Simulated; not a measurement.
## What a change does: single-point calculation on GaAs

System: GaAs (F-43m, 2 atoms in the cell).
Method of run A: DFT PBEsol, scalar-relativistic, plane waves, PAW, no spin polarisation.

The structure derives from an entry of the Crystallography Open Database. Text and figures count atoms from 1; the logs count them from 0 in places.

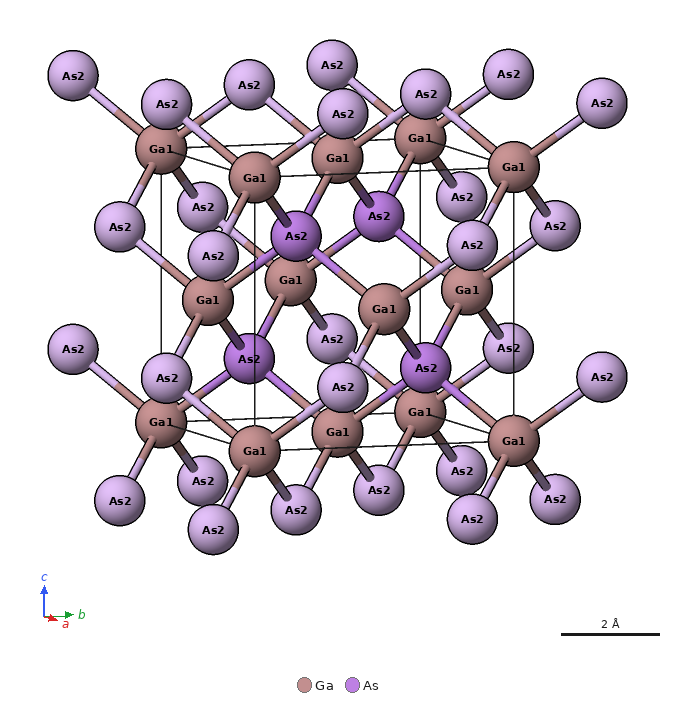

**Figure 1.** The input geometry (ball-and-stick view of the cell 4 times as large as that of the calculation, set on its symmetry axes, seen slightly off an axis; neighbours outside the cell are drawn fainter; atoms are numbered from 1 in the order of the input).

Input, run A:
```yaml
crystal:
  lattice:
    - [0.0, 2.8291375226, 2.8291375226]
    - [2.8291375226, 0.0, 2.8291375226]
    - [2.8291375226, 2.8291375226, 0.0]
  atoms:
    - { symbol: Ga, position: [0.0, 0.0, 0.0] }
    - { symbol: As, position: [0.75, 0.75, 0.75] }
basis:
  ecutwfc: 420
kpoints:
  mp_grid: { grid: [8, 8, 8] }
hamiltonian:
  xc: pbesol
scf:
  occupations: { method: gaussian, width: 0.05 }
output:
  forces: true
  stress: true
  eigenvalues: true
```

Launched with:
```bash
dft run input.yaml --threads 1 --pin off --max-ram 2560MiB --backend cpu --events-out ev --progress --plain --runs-dir out
```

Hardware: 1 thread of Intel Xeon @ 2.50GHz (Skylake/Cascade Lake), 32 GiB of memory available, shared host.

Output, shortened to warnings, some set-up lines, iterations and results (run A):
```
Basis set: ecut = 420 eV, 893 PW (Γ), exchange–correlation on 54×54×54 points (8 copies of the dense FFT grid, shifted against one another)
Symmetry: 24 space group operations
k-points: 29 of 512 (time reversal used)
Initial density: superposition of atomic densities (neutral atoms: chi_scale 0, normalization atom), corrected by the library's trained network
[...]
SCF iter   1: F=—  HF=-8556.857945 eV  |F-HF|=—  |Δ(HF+E_count)|=         —  Δρ=3.23e-3  dr2=7.69e-3  ethr=1.77e-3  ⟨swp⟩=5.9  Hψ=2521  notcnv=0
SCF iter   2: F=—  HF=-8556.854822 eV  |F-HF|=—  |Δ(HF+E_count)|=   3.12e-3  Δρ=1.16e-3  dr2=5.84e-4  ethr=2.74e-5  ⟨swp⟩=2.2  Hψ=1035  notcnv=0
SCF iter   3: F=—  HF=-8556.854843 eV  |F-HF|=—  |Δ(HF+E_count)|=   2.12e-5  Δρ=4.36e-4  dr2=8.90e-5  ethr=2.09e-6  ⟨swp⟩=2.0  Hψ=783  notcnv=0
SCF iter   4: F=—  HF=-8556.854849 eV  |F-HF|=—  |Δ(HF+E_count)|=   5.53e-6  Δρ=2.08e-4  dr2=1.21e-5  ethr=3.18e-7  ⟨swp⟩=2.0  Hψ=783  notcnv=0
SCF iter   5: F=—  HF=-8556.854854 eV  |F-HF|=—  |Δ(HF+E_count)|=   4.90e-6  Δρ=3.90e-5  dr2=3.90e-7  ethr=4.31e-8  ⟨swp⟩=2.0  Hψ=783  notcnv=0
SCF iter   6: F=-8556.854854 eV  HF=-8556.854854 eV  |F-HF|=3.88e-9  |Δ(HF+E_count)|=   3.77e-7  Δρ=3.84e-6  dr2=4.88e-9  ethr=3.57e-10  ⟨swp⟩=5.0  Hψ=2292  notcnv=0
SCF 1 converged in 6 iterations: F = -8556.854854 eV  dr2 = 4.88e-9
SCF converged after 6 iterations
Free energy (F): -8556.854854 eV
Harris-Foulkes:  -8556.854854 eV  (|F-HF|=3.88e-9)
Internal energy: -8556.854854 eV  (E = F + TS)
E sigma→0 (E₀):  -8556.854854 eV
Fermi energy:    8.233295 eV
--- Per-component energies (eV) ---
  E_band       = -316.985465
  E_kinetic    = 219.366531
  E_local      = -3922.428867  (includes V_loc(G=0)·N_el)
  E_nonlocal   = -242.274823
  E_hartree    = 1973.185455
  E_xc         = -147.219182
  E_vxc        = -137.402589  (∫ρ·V_xc dr)
  E_paw        = -3742.767530  (= ΣΔE_a)
  E_vpaw       = -180.621086  (= ΣTr[D̂ρ^β])
  E_aug_tail   = -0.000137  (compensation charges beyond the density's cutoff)
  E_ewald      = -2696.545708
  E_core_change = 1.829407  (= ΣΔE_core)
  E_smearing   = -0.000000  (= −TS)
  E_closure    = 0.000000  (closes the sum)
  Σ components = -8556.854854   (vs F -8556.854854, Δ=0.00e0)
--- Forces (eV/Å), atoms counted from 1 ---
  atom   1  Ga    -0.00000000     0.00000000     0.00000000
  atom   2  As     0.00000000     0.00000000    -0.00000000
  max |Σ_I F_I| component: 2.20e-16 eV/Å
--- Stress (GPa, compression-positive) ---
        0.010685      -0.000000      -0.000000
       -0.000000       0.010685       0.000000
       -0.000000       0.000000       0.010685
  P = ⅓ Tr σ = 0.0107 GPa (0.107 kbar)
```

The input of run B differs as follows (lines with − go, lines with + come):
```diff
-    - { symbol: Ga, position: [0.0, 0.0, 0.0] }
-    - { symbol: As, position: [0.75, 0.75, 0.75] }
+    - { symbol: Ga, position: [0.0, 0.0, 0.0], spin: 0.2 }
+    - { symbol: As, position: [0.75, 0.75, 0.75], spin: 0.2 }
+  eigensolver: { kind: davidson }
+  n_extra_bands: 8
+magnetization:
+  spin_polarized: true
```

How does run B compare with run A?

The energy is the same within 0.01 meV per atom. With spin allowed, the absolute moment of the cell comes to 0.00 μB. The SCF takes 13 iterations against 6. On the same kind of shared host run B took about 3.9 times as long. The two runs start from different initial densities, which also moves the count.

Output, shortened to warnings, some set-up lines, iterations and results (run B):
```
WARN: the starting moments were not kept: the SCF closed with an absolute magnetisation of 3.3e-6 μB, where they sum to 0.4 μB in size (2 sites). That is at most 0.1 of that sum. Measured as dr2_m measures the in/out step, that magnetisation stands 1.4e-12 eV from none, at or under the dr2_threshold of 1.0e-7 eV: it is no larger than a step whose dr2_m would equal this threshold. The system may …
Basis set: ecut = 420 eV, 893 PW (Γ), exchange–correlation on 54×54×54 points (8 copies of the dense FFT grid, shifted against one another)
Symmetry: 24 space group operations
k-points: 29 of 512 (time reversal used)
Initial density: superposition of atomic densities (chi_scale 0.1, normalization cell)
[...]
SCF iter   1: F=—  HF=-8557.002827 eV  |F-HF|=—  |Δ(HF+E_count)|=         —  Δρ=2.56e-2 (↑2.50e-2 ↓2.56e-2)  dr2=6.26e-1  dr2_m=1.31e-1  M=0.000 μB ∫|m|=0.010 μB  β_m=0.30  …
SCF iter   2: F=—  HF=-8556.876280 eV  |F-HF|=—  |Δ(HF+E_count)|=   1.27e-1  Δρ=1.79e-2 (↑1.60e-2 ↓1.79e-2)  dr2=1.84e-1  dr2_m=6.47e-2  M=0.000 μB ∫|m|=0.008 μB  β_m=0.30  …
SCF iter   3: F=—  HF=-8556.852689 eV  |F-HF|=—  |Δ(HF+E_count)|=   2.36e-2  Δρ=1.12e-2 (↑8.70e-3 ↓1.12e-2)  dr2=2.32e-2  dr2_m=3.23e-2  M=0.000 μB ∫|m|=0.005 μB  β_m=0.30  …
SCF iter   4: F=—  HF=-8556.853296 eV  |F-HF|=—  |Δ(HF+E_count)|=   6.07e-4  Δρ=6.36e-3 (↑6.08e-3 ↓6.36e-3)  dr2=3.55e-4  dr2_m=1.59e-2  M=0.000 μB ∫|m|=0.004 μB  β_m=0.30  …
SCF iter   5: F=—  HF=-8556.853937 eV  |F-HF|=—  |Δ(HF+E_count)|=   6.41e-4  Δρ=4.63e-3 (↑4.13e-3 ↓4.63e-3)  dr2=1.45e-4  dr2_m=7.89e-3  M=0.000 μB ∫|m|=0.003 μB  β_m=0.30  …
SCF iter   6: F=—  HF=-8556.854404 eV  |F-HF|=—  |Δ(HF+E_count)|=   4.67e-4  Δρ=3.20e-3 (↑2.96e-3 ↓3.20e-3)  dr2=2.19e-5  dr2_m=3.93e-3  M=0.000 μB ∫|m|=0.002 μB  β_m=0.30  …
SCF iter   7: F=—  HF=-8556.854630 eV  |F-HF|=—  |Δ(HF+E_count)|=   2.25e-4  Δρ=2.24e-3 (↑2.08e-3 ↓2.24e-3)  dr2=9.40e-6  dr2_m=1.93e-3  M=0.000 μB ∫|m|=0.002 μB  β_m=0.65  …
SCF iter   8: F=—  HF=-8556.854855 eV  |F-HF|=—  |Δ(HF+E_count)|=   2.25e-4  Δρ=3.05e-5 (↑1.21e-5 ↓3.05e-5)  dr2=2.29e-7  dr2_m=1.60e-7  M=-0.000 μB ∫|m|=0.000 μB  β_m=0.64  …
SCF iter   9: F=—  HF=-8556.854854 eV  |F-HF|=—  |Δ(HF+E_count)|=   1.25e-7  Δρ=1.84e-5 (↑1.84e-5 ↓1.38e-5)  dr2=2.73e-7  dr2_m=2.14e-8  M=-0.000 μB ∫|m|=0.000 μB  β_m=0.57  …
SCF iter  10: F=—  HF=-8556.854854 eV  |F-HF|=—  |Δ(HF+E_count)|=   1.78e-7  Δρ=5.56e-6 (↑5.56e-6 ↓4.78e-6)  dr2=6.29e-9  dr2_m=1.03e-8  M=-0.000 μB ∫|m|=0.000 μB  β_m=0.68  …
SCF iter  11: F=—  HF=-8556.854854 eV  |F-HF|=—  |Δ(HF+E_count)|=   8.23e-9  Δρ=1.77e-6 (↑9.60e-7 ↓1.77e-6)  dr2=1.49e-9  dr2_m=5.88e-10  M=-0.000 μB ∫|m|=0.000 μB  β_m=0.59  …
SCF iter  12: F=—  HF=-8556.854854 eV  |F-HF|=—  |Δ(HF+E_count)|=  2.49e-10  Δρ=5.08e-7 (↑3.98e-7 ↓5.08e-7)  dr2=6.71e-12  dr2_m=8.35e-11  M=0.000 μB ∫|m|=0.000 μB  β_m=0.74  …
SCF iter  13: F=-8556.854854 eV  HF=-8556.854854 eV  |F-HF|=5.46e-12  |Δ(HF+E_count)|=  1.67e-10  Δρ=1.27e-7 (↑1.27e-7 ↓1.13e-7)  dr2=8.18e-13  dr2_m=5.83e-12  M=0.000 μB …
SCF 1 converged in 13 iterations: F = -8556.854854 eV  dr2 = 8.18e-13
  Residual-converged pass: ⟨swp⟩=1.0  Hψ=1277  notcnv=0  max |occ|·‖R‖ = 6.5e-6 eV (tolerance 6.7e-6 eV)  dr2=8.18e-13  dr2_m=5.83e-12  dr2_onsite=6.82e-12  max |Δocc| = 1.8e-20
WARN: the starting moments were not kept: the SCF closed with an absolute magnetisation of 3.3e-6 μB, where they sum to 0.4 μB in size (2 sites). That is at most 0.1 of that sum. Measured as dr2_m measures the in/out step, that magnetisation stands 1.4e-12 eV from none, at or under the …
SCF converged after 13 iterations
Magnetization: 0.0000 μB (14.0000 up, 14.0000 down)
Absolute magnetization: 0.0000 μB (∫|ρ↑−ρ↓|, with the PAW one-centre terms)
Spin contamination: 0.0000 ħ² per cell (⟨S²⟩ above its minimum at these occupations)
Per-site moments (μB) at R_I (Å): [(-5.401358631533188e-7, 1.0106682982156907), (9.605864929913833e-7, 1.0106682982156907)]
Free energy (F): -8556.854854 eV
Harris-Foulkes:  -8556.854854 eV  (|F-HF|=5.46e-12)
Internal energy: -8556.854854 eV  (E = F + TS)
E sigma→0 (E₀):  -8556.854854 eV
Fermi energy:    8.233253 eV
--- Per-component energies (eV) ---
  E_band       = -316.989316
  E_kinetic    = 219.366354
  E_local      = -3922.431084  (includes V_loc(G=0)·N_el)
  E_nonlocal   = -242.275981
  E_hartree    = 1973.187527
  E_xc         = -147.219151
[...]
```

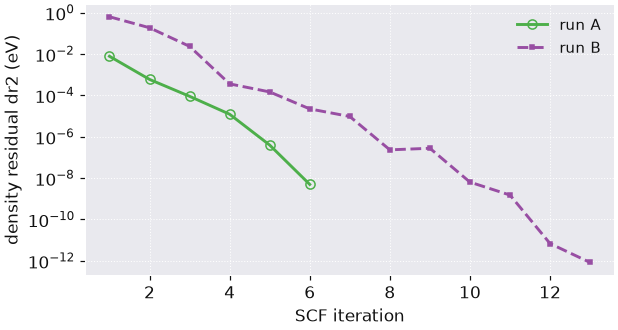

**Figure 2.** Convergence of the two runs: density residual dr2 against the SCF iteration. Run A takes 6 iterations in all, and run B takes 13.

The two runs side by side:

```csv
quantity,run A,run B
outcome,converged,converged
free energy per atom (eV),−4278.4274,−4278.4274
gap on the mesh (eV),0.42,0.42
pressure (GPa),0.01,0.01
largest force (eV/Å),0.000,0.000
SCF iterations,6,13
irreducible k-points,29,29
plane waves at Γ,893,893
net moment of the cell (μB),–,0.00
absolute moment of the cell (μB),–,0.00
wall time (shared host),3.1 s,12 s
```

For run B: Warnings: some starting moments were not kept.
